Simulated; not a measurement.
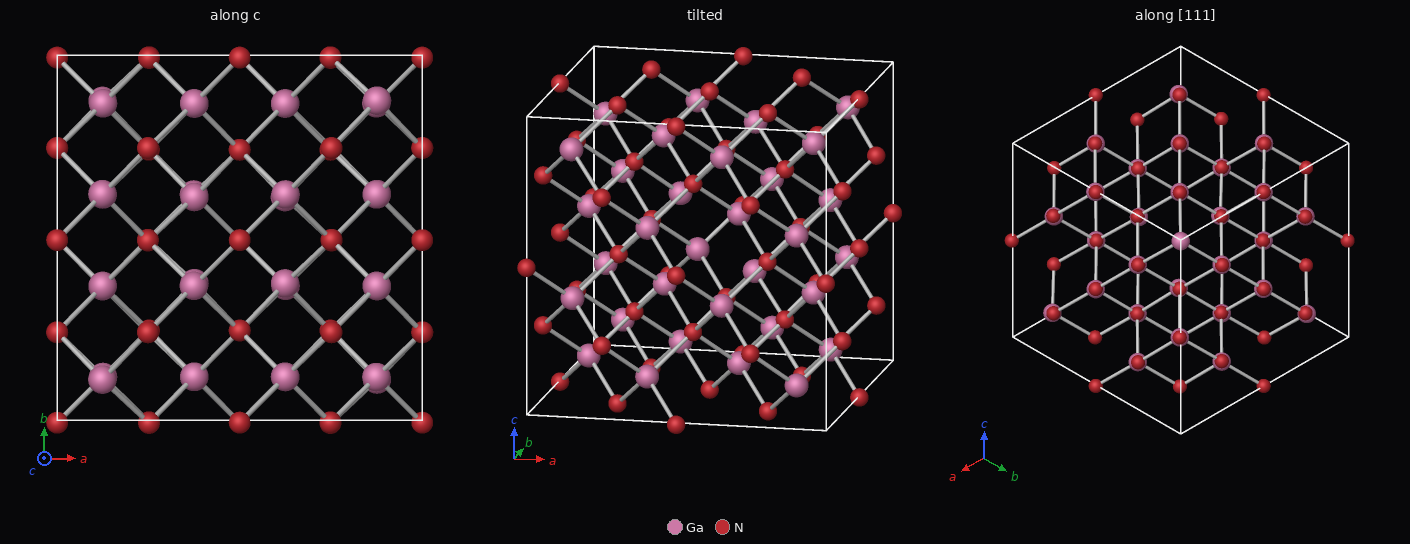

Shown here is a ball-and-stick view of the crystal, taken along the c axis, slightly off an axis and along [111]. The lines enclose the drawn cell (a repeat of the simulation cell); boundary atoms appear with their images.

Connected in the drawing: Ga–N up to 2.48 Å (cut-off distances).

The composition is Ga16N15.

Q: Give the coordination environment of N.

A: Each N has four Ga in a tetrahedral arrangement.

Q: Is the bonded network molecular, chain-like, layered or three-dimensional?

A: The bonds build a three-dimensional framework.

Origin of the cell: a structure listed in the Materials Project, repeated into a supercell with a point defect put in. The atoms were relaxed in a fixed cell with DFT PBE, scalar-relativistic, plane waves, PAW.

Run time: the PBE relaxation behind this (31 atoms in its input) needed 3.1 min on 4 threads of Arm Neoverse V1, with a peak memory of 1.6 GiB. The host was shared, and the program was a development build.
